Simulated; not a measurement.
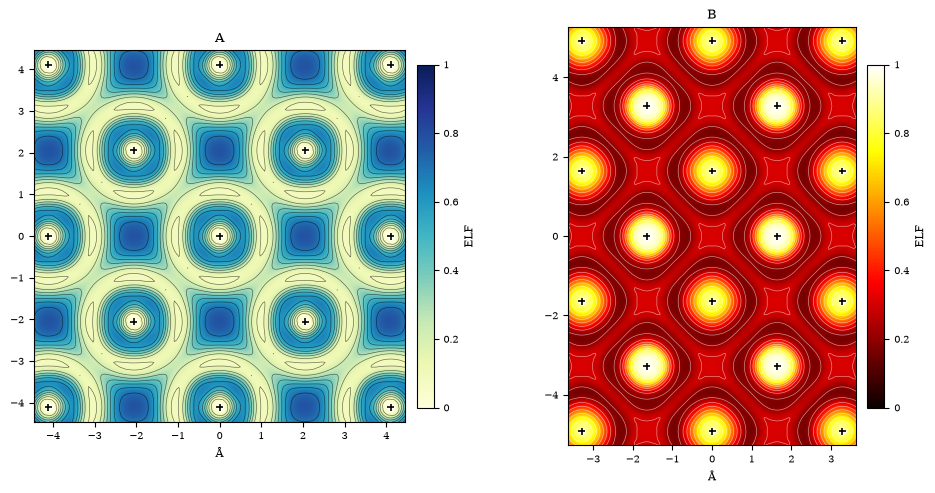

The electron localisation function of 2 systems, each on a plane through atoms (crosses mark nuclei in the plane).

Computed with an electronic-structure code, DFT r2SCAN, scalar-relativistic, plane waves, PAW.

System 1: Ti, the (001) plane of the conventional cell. Space group Fm-3m; computed without spin polarisation.

```cif
data_structure
_symmetry_space_group_name_H-M 'P 1'
_symmetry_Int_Tables_number 1
_cell_length_a 4.1103
_cell_length_b 4.1103
_cell_length_c 4.1103
_cell_angle_alpha 90.000
_cell_angle_beta 90.000
_cell_angle_gamma 90.000
_cell_volume 69.44
loop_
_atom_site_label
_atom_site_type_symbol
_atom_site_fract_x
_atom_site_fract_y
_atom_site_fract_z
_atom_site_occupancy
Ti1 Ti 0.00000 0.00000 0.00000 1
Ti2 Ti 0.50000 0.50000 0.00000 1
Ti3 Ti 0.50000 0.00000 0.50000 1
Ti4 Ti 0.00000 0.50000 0.50000 1
```

System 2: FeCo₃, the (100) plane of the conventional cell. Space group Pm-3m; a cell that goes back to a database of computed crystals (as listed there, or changed since), not necessarily the ambient phase; computed pressure about 45 GPa in this cell; computed without spin polarisation.

```xyz
4
Lattice="3.2823 0.0000 0.0000 0.0000 3.2823 0.0000 0.0000 0.0000 3.2823" Properties=species:S:1:pos:R:3 pbc="T T T"
Fe    0.0000    0.0000    0.0000
Co    1.6411    1.6411    0.0000
Co    1.6411    0.0000    1.6411
Co    0.0000    1.6411    1.6411
```

Q: Which map belongs to which system?

A: Panel A is system 1, Ti: the plane holds Ti. Ti–Ti (2.91 Å): the ELF is about 0.25 at the midpoint; no localised pair shows between them. Panel B is system 2, FeCo₃: the plane holds Fe and Co. Fe–Co (2.32 Å): the ELF is about 0.25 at the midpoint: no shared electron pair shows on this line.

Wall time of the runs: r2SCAN single point (4 atoms), 9.1 s on one thread of Intel Xeon 6975P-C (Granite Rapids); r2SCAN cell relaxation, 28 s on one thread of Intel Xeon Platinum 8259CL (Skylake/Cascade Lake). Launch command: `dft run input.yaml --threads 1 --pin off --max-ram 2560MiB --backend cpu --events-out ev --progress --plain --runs-dir out`. The times give a sense of scale, and aren't a controlled comparison. The hosts were shared, so the times are rough. The program was a development build.
